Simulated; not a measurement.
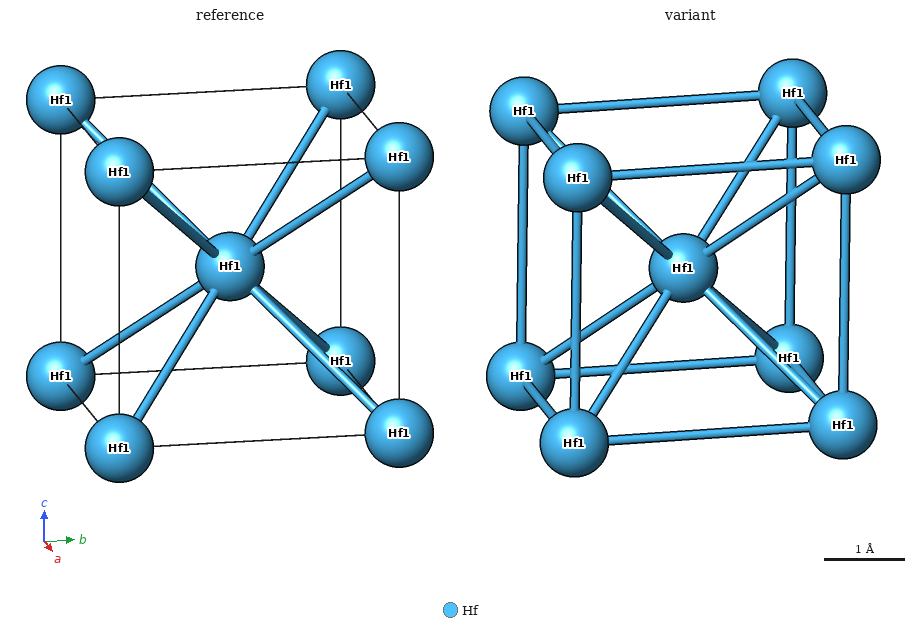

Left: a symmetric starting cell of Hf. Right: the same structure after one change, at the same scale. A ball-and-stick model of the conventional cell (2 times the calculation's cell), seen slightly off an axis. Lengths and directions refer to the drawn axes.

These are results of an electronic-structure code, DFT PBEsol, scalar-relativistic, plane waves, PAW, not measurements. Settings: plane-wave cutoff 420 eV; k-point mesh 15 × 15 × 15; occupations gaussian; smearing width 0.1 eV; no spin polarisation.

### Which change leads from the left to the right?

The cell is strained by −5.9 % along [1 1 −1] and −2.9 % across it (volume −11.2 %), the atoms keeping their fractional coordinates. No relaxation follows. The starting cell wasn't computed here and needn't be at equilibrium, so pressure and forces aren't due to the change alone.

### And its effect?

The pressure is 2.1 GPa (not all of it need come from the change, since the unchanged cell can be under pressure at this level too). The principal stresses (compression positive) are 4.3 GPa along [1 1 −1] and 0.9 GPa across it. All forces vanish by symmetry. Near-neighbour distances before and after: Hf–Hf 3.126 → 2.942 to 3.026 Å, Hf–Hf 3.610 → 3.470 Å. The space group (tolerance 0.01 Å) goes from Im-3m (No. 229) to R-3m (No. 166).

The PBEsol single point behind this took 8.7 s of wall time on one thread (processor not recorded). Launch command: `dft run input.yaml --threads 1 --pin off --max-ram 1331MiB --backend cpu --events-out ev --progress --plain --runs-dir out`. The program was a development build.
